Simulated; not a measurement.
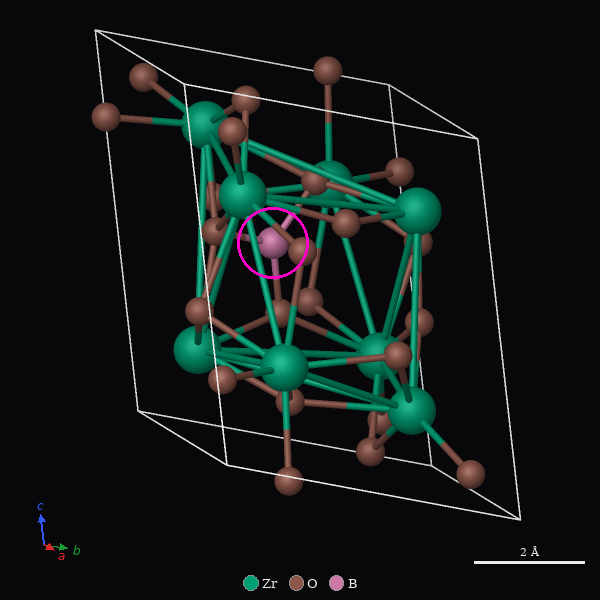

Ball-and-stick drawing of the structure, looking slightly off an axis. The lines enclose the supercell; boundary atoms appear with their images. The host is ZrO2, in a cell of 24 sites, and the cell carries a charge of +3. A ring marks the defect's site.

### Which defect is modelled here, and what are its neighbours?

An interstitial boron atom. It is bonded to three O in a distorted trigonal planar arrangement at about 1.4 Å.

The atoms were relaxed in the host's cell with DFT PBEsol, scalar-relativistic, plane waves, PAW.

Time and hardware: the PBEsol relaxation behind this needed 27 s on 4 threads of Intel Xeon 6975P-C (Granite Rapids). Shared machine; development build.
